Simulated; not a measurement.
The structure in question:

```
Zr N
1.0
    -4.56846    4.56846    0.00000
    -4.56846    0.00000    4.56846
     0.00000    4.56846    4.56846
Zr N
8 8
Direct
  0.00000 0.00000 0.00000
  0.50837 0.99667 0.99422
  0.99920 0.52105 0.97955
  0.01625 0.99240 0.49441
  0.51231 0.50004 0.98803
  0.51710 0.96242 0.51080
  0.01158 0.48919 0.49675
  0.52216 0.49017 0.48267
  0.76190 0.73751 0.75054
  0.27249 0.74017 0.74758
  0.76237 0.23756 0.74898
  0.75067 0.73785 0.25198
  0.26536 0.24499 0.73130
  0.25861 0.73549 0.24676
  0.76378 0.24615 0.23852
  0.25483 0.24690 0.24401
```

Summarise the structure in words.

Answer. Formula: ZrN. There is no symmetry operation other than the lattice translations (P1). It is a distorted form of a face-centred cubic structure, space group Fm-3m (No. 225) within 0.25 Å: rock salt (NaCl type). Atoms per cell: 16 (8 Zr, 8 N).

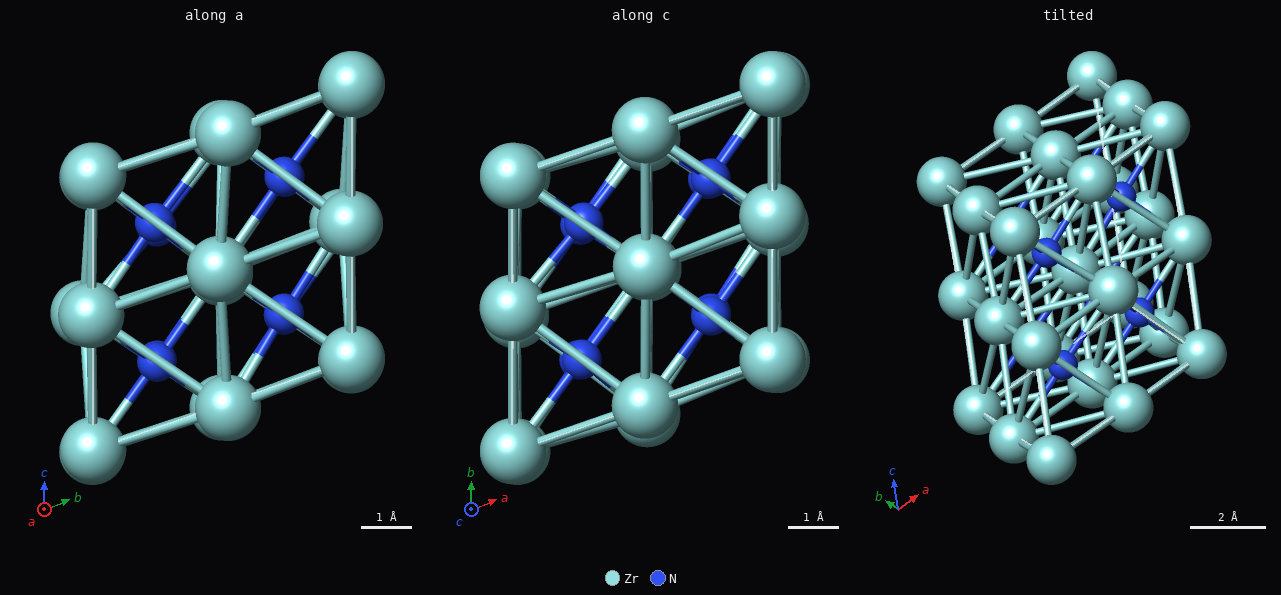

An orthographic ball-and-stick view of the structure, along the a axis, along the c axis and slightly off an axis. The frame is the unit cell; atoms at its boundary are shown with their periodic copies. Colours: zirconium light teal, nitrogen blue.

Starting structure: a structure as deposited in the Crystallography Open Database. The cell is a frame of a molecular-dynamics run on it. It was the input of a calculation with the program.

At this level of theory the cell isn't at rest (force components up to 1.5 eV/Å), so its distances can differ from those at equilibrium, the more so the softer the solid.
